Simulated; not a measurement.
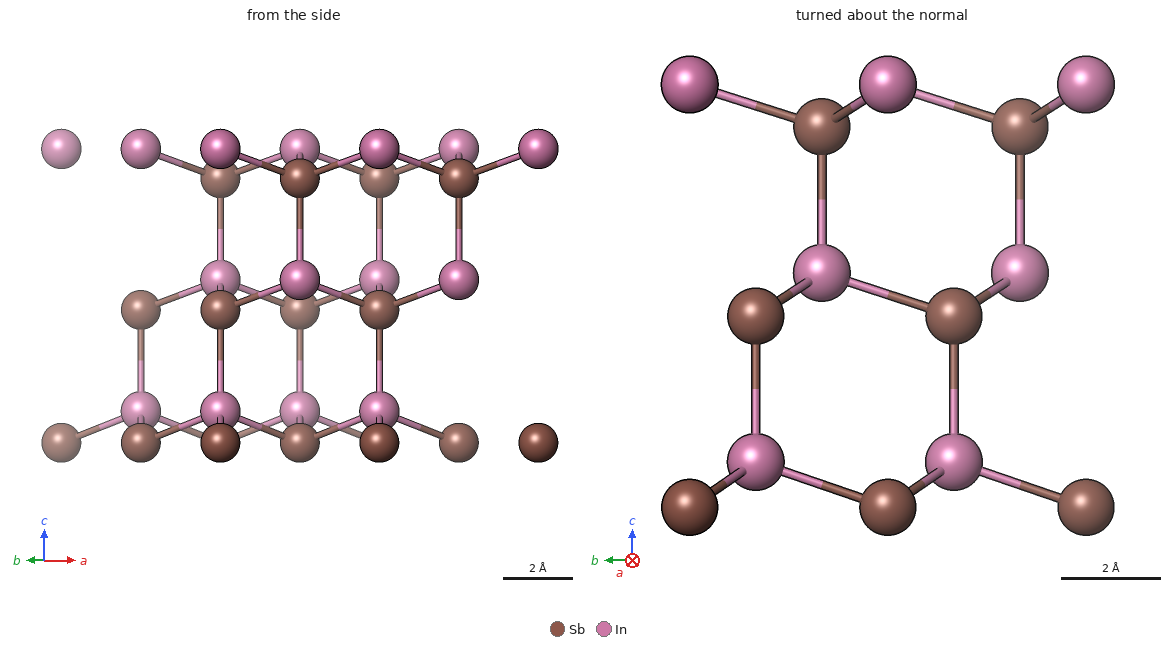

A ball-and-stick picture of a periodic slab, seen from the side and turned about the normal. The surface normal points up in side views; the vacuum is left out. 2×2 cells are drawn in the plane, with atoms at the edges repeated.

The cell holds 3 In, 3 Sb. The slab was cut from bulk InSb (F-43m).

### What do the upper and lower surfaces expose?

The top face ends in In, the bottom face in Sb. The faces differ, so the slab can carry a dipole.

### What is the slab's thickness, atom centre to atom centre?

About 9 Å from the lowest to the highest atom.

### Write the layer sequence, upper face first.

Six planes: In / Sb / In / Sb / In / Sb.

### On which plane does the slab lie?

(1 1 1).

Method used: unnamed code, DFT r2SCAN, scalar-relativistic, plane waves, PAW. It ran with a 500 eV plane-wave basis, a 9×9×1 sampling of the Brillouin zone, Gaussian smearing of 0.1 eV, no spin polarisation.

### Predict the work functions of both surfaces.

3.48 eV at the top and 5.46 eV at the bottom.

Source of the structure: a structure based on an entry of the Crystallography Open Database, from which, or from its relaxed cell, a slab was cut. The atoms were relaxed in a fixed cell with the program, DFT r2SCAN, scalar-relativistic, plane waves, PAW.

The r2SCAN relaxation behind this (6 atoms in its input) took 2.3 min (wall time) on one thread (processor not recorded). The program was a development build.
